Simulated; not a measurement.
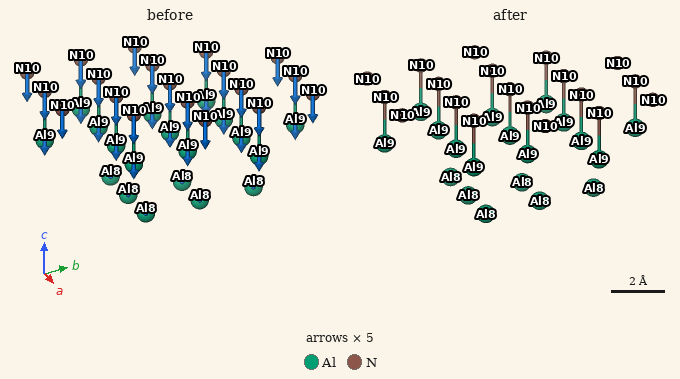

The structure of a slab of composition Al$_{9}$N (cut from the P6_3/mmc phase) before (left) and after (right) a constrained relaxation, at one scale. The blue arrows give the displacements, 5 times their true length.

The picture is a ball-and-stick view of the atoms within 5.8 Å of the atom that moves most (axes of the 3 × 2 repeat of the cell, outlined in the plane, without the vacuum), seen slightly off an axis.

Case: N put at a top Al site. The slab is the (0 0 1) face of Al with N on it. 4 atoms are held fixed.

Level of theory: DFT PBEsol, scalar-relativistic, plane waves, PAW.

Input
```yaml
crystal:
  lattice:
    - [2.8362844918, 0.0, 0.0]
    - [-1.4181422459, 2.4562944222, 0.0]
    - [0.0, 0.0, 37.6442989108]
  atoms:
    - { symbol: Al, position: [0.3333333333, 0.6666666667, 0.2257978033] }
    - { symbol: Al, position: [0.0, 0.0, 0.2877072406] }
    - { symbol: Al, position: [0.6666666667, 0.3333333333, 0.3496166779] }
    - { symbol: Al, position: [0.0, 0.0, 0.4115261153] }
    - { symbol: Al, position: [0.3333333333, 0.6666666667, 0.4729161237] }
    - { symbol: Al, position: [0.0, 0.0, 0.5342805556] }
    - { symbol: Al, position: [0.6666666667, 0.3333333333, 0.5966221375] }
    - { symbol: Al, position: [0.0, 0.0, 0.6583877038] }
    - { symbol: Al, position: [0.3333333333, 0.6666666667, 0.7209215701] }
    - { symbol: "N", position: [0.3333333333, 0.6666666667, 0.7724565981] }
basis:
  ecutwfc: 420
kpoints:
  mp_grid: { grid: [12, 12, 1] }
hamiltonian:
  xc: pbesol
scf:
  occupations: { method: gaussian, width: 0.1 }
output:
  forces: true
  eigenvalues: true
  write_density: true
  write_potential: true
  elf: true
  volumetric_format: npy
relax:
  adjacent_minimum: "off"
  f_tol: 0.03
  max_steps: 70
  constraints: [{ sites: [0, 1, 2, 3] }]
efield:
  axis: 3
  dipole_correction: true
  ramp_width: 0.04
```

Run as
```bash
dft run input.yaml --threads 1 --pin off --max-ram 2560MiB --backend cpu --events-out ev --progress --plain --runs-dir out
```

> What changed between the two?

N10 moves most: 0.24 Å along the normal (−c). By element the largest moves are N 0.24 Å, Al 0.12 Å. The cell stays as it was. Some distances before and after: Al9–N10 1.940 → 1.828 Å. Over 3 accepted moves (4 points after the start) the energy falls by 0.101 eV per cell of the calculation. The largest force component left free by the constraints goes from 1.4 to 0.007 eV/Å. 1 step only repeated the SCF at the same geometry.

Limits of the set-up: the periodic images lie only 2.8 Å apart, so the values are limited by the cell's size.

Run time: the PBEsol relaxation behind this (10 atoms in its input) took 36 s of wall time on one thread of Intel Xeon 6975P-C (Granite Rapids), with a peak memory of 0.53 GiB. The host was shared, and the program was a development build.
